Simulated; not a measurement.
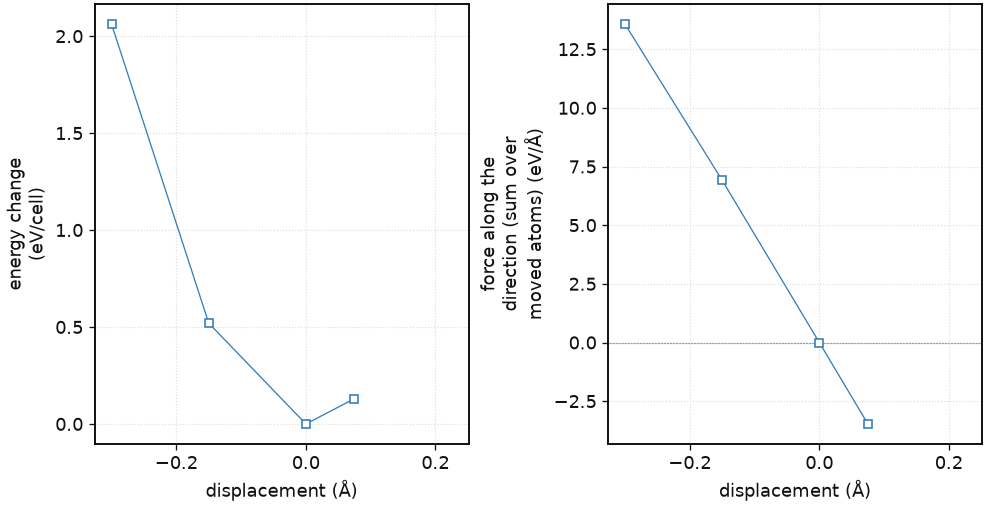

The plot gives the computed energy change and force along the direction (sum over moved atoms) against displacement for Ti₅Al₂C₃, space group R-3m (No. 166).

Structure:
```yaml
crystal:
  lattice:
    - [1.53183, 0.88440, 16.17323]
    - [-1.53183, 0.88440, 16.17323]
    - [0.00000, -1.76880, 16.17323]
  atoms:
    - { symbol: Ti, position: [0.50000, 0.50000, 0.50000] }
    - { symbol: Ti, position: [0.78450, 0.78450, 0.78450] }
    - { symbol: Ti, position: [0.69026, 0.69026, 0.69026] }
    - { symbol: Ti, position: [0.30974, 0.30974, 0.30974] }
    - { symbol: Ti, position: [0.21550, 0.21550, 0.21550] }
    - { symbol: Al, position: [0.59614, 0.59614, 0.59614] }
    - { symbol: Al, position: [0.40386, 0.40386, 0.40386] }
    - { symbol: C, position: [0.86001, 0.86001, 0.86001] }
    - { symbol: C, position: [0.13999, 0.13999, 0.13999] }
    - { symbol: C, position: [0.00000, 0.00000, 0.00000] }
```

How it was computed, with an electronic-structure code: all atoms of one element of a crystal moved along a line, all else fixed, by plane-wave density functional theory with PAW datasets, free energies less that of the undisturbed cell; scalar-relativistic. Level: r2SCAN, no spin polarisation.

wave cutoff 500 eV; k mesh 12×12×12; occupations Gaussian; smearing width 0.15 eV; k shift (0, 0, 0) (mesh steps); start relaxed; moved element C; direction (−0.5, −0.866, 0) (Cartesian unit vector).

The point at displacement 0.225 Å is left out of the plot. What does the calculation give there?

```json
{"displacement (Å)": "0.225", "energy change (eV/cell)": "1.17", "force along the direction (sum over moved atoms) (eV/Å)": "-10.3"}
```

Time and hardware: 5 of the runs behind this (r2SCAN single point; inputs of 10 atoms) took 51 s to 4.3 min of wall time each (median 4 min), on 2 threads of Intel Xeon 6975P-C (Granite Rapids) or virtual AMD Turin (Zen 5). Launch command: `dft run input.yaml --threads 2 --pin off --max-ram 5120MiB --backend cpu --events-out ev --progress --plain --runs-dir out`. The hosts were shared, and the program was a development build.
